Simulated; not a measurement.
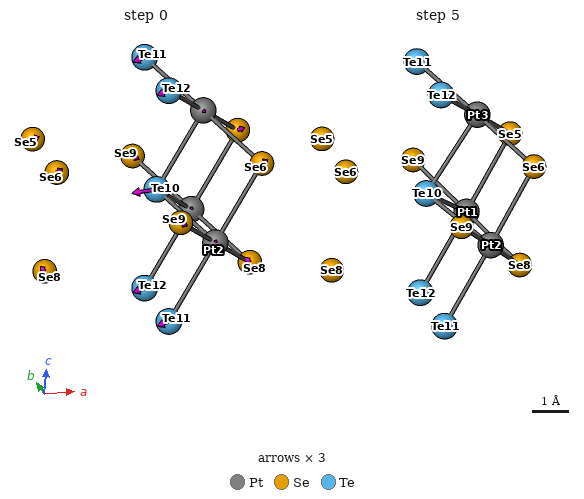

The structure of solid TePtSe (set up in Cm) before (left) and after (right) a relaxation, at one scale. The purple arrows give the displacements (the part carried along by the change of the cell is left out), 3 times their true length.

Style: ball-and-stick. Shown: the atoms within 4.2 Å of the atom that moves most (axes of the cell of the calculation), slightly off an axis.

Case: 4 of 8 Se sites taken by Te, cell and atoms relaxed.

Level of theory: DFT PBE, scalar-relativistic, plane waves, PAW. Set-up: plane-wave cutoff 420 eV; k-point mesh 6 × 6 × 6; occupations gaussian; smearing width 0.1 eV; no spin polarisation; cell and atoms relaxed; force threshold 0.015 eV/Å; at most 60 steps.

> Describe what moved and what it gained.

The run was cut off at its time limit before it had confirmed the relaxation, so the last structure need not be the relaxed one. The largest move relative to the cell is that of Te10, 0.25 Å roughly along −a. By element the largest moves are Te 0.25 Å, Se 0.08 Å, Pt 0.05 Å. The drawn cell changes as follows: a 5.942 → 5.449 Å (−8.3 %), b 7.841 → 7.855 Å (+0.2 %), c 7.841 → 7.858 Å (+0.2 %), β 90.0° → 91.6°; the volume changes by −8.0 %. Some distances before and after: Se8–Te10 3.956 → 3.475 Å, Se5–Te11 3.956 → 3.489 Å, Se5–Te10 3.956 → 3.528 Å, Pt1–Se9 2.635 → 2.545 Å. Bond angles that change, for instance: Pt1–Te10–Pt3 96.1° → 91.9°, Pt1–Te10–Pt2 96.1° → 92.7°. The space group stays Cm (No. 8). The energy falls by 0.404 eV per cell of the calculation in 5 geometry steps. Largest force component: 0.96 eV/Å at the start, 0.043 eV/Å at the end. Pressure: −0.25 GPa at the start and 0.26 GPa at the end. The run took 15 min on 2 threads of AMD EPYC 7R43 64-Core Processor (Zen 3), on a shared host, peak memory 2.1 GiB.
